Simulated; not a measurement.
W

```cif
data_structure
_symmetry_space_group_name_H-M 'P 1'
_symmetry_Int_Tables_number 1
_cell_length_a 3.7317
_cell_length_b 3.7317
_cell_length_c 4.1435
_cell_angle_alpha 90.000
_cell_angle_beta 90.000
_cell_angle_gamma 120.000
_cell_volume 49.97
loop_
_atom_site_label
_atom_site_type_symbol
_atom_site_fract_x
_atom_site_fract_y
_atom_site_fract_z
_atom_site_occupancy
W1 W 0.00000 0.00000 0.00000 1
W2 W 0.66667 0.33333 0.33333 1
W3 W 0.33333 0.66667 0.66667 1
```

Space group R-3m; computed pressure about 10 GPa in this cell; PAW files of the earlier set (soft_1).

Method: DFT LDA, scalar-relativistic, plane waves, PAW.

Question: Predict the valence pseudo-density and electron localisation function between the atoms.

Answer: W–W (2.56 Å): ρ is about 0.58 e/Å³ halfway; the ELF is about 0.40 at the midpoint.

Question: Metal or insulator at this level of theory?

Answer: It has no gap at the Fermi level in this calculation.

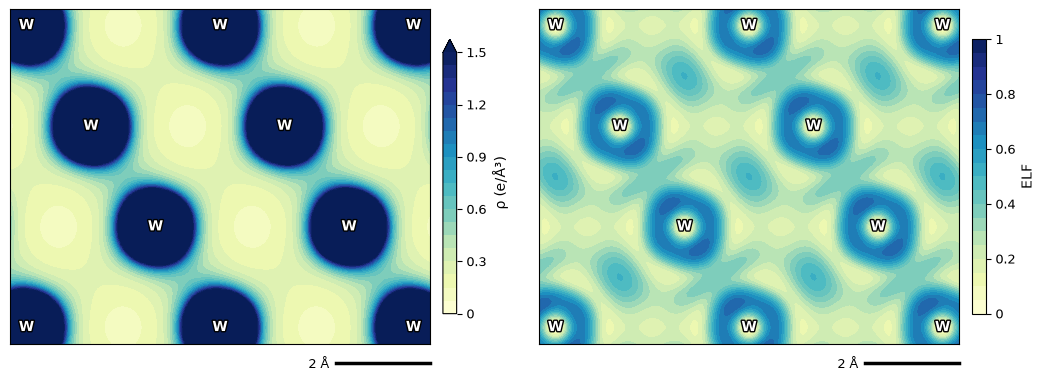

Computed valence pseudo-density and electron localisation function on the (110) plane of the conventional cell, in this order. 

The density is the valence pseudo-density of a PAW calculation; it isn't the true density close to the nuclei.

Run time: the LDA single point behind this took 19 s (wall time) on one thread of Arm Neoverse V1, with a peak memory of 0.43 GiB. The command was `dft run input.yaml --threads 1 --pin off --max-ram 2048MiB --backend cpu --events-out ev --progress --plain --runs-dir out`. The host was shared, and the program was a development build.
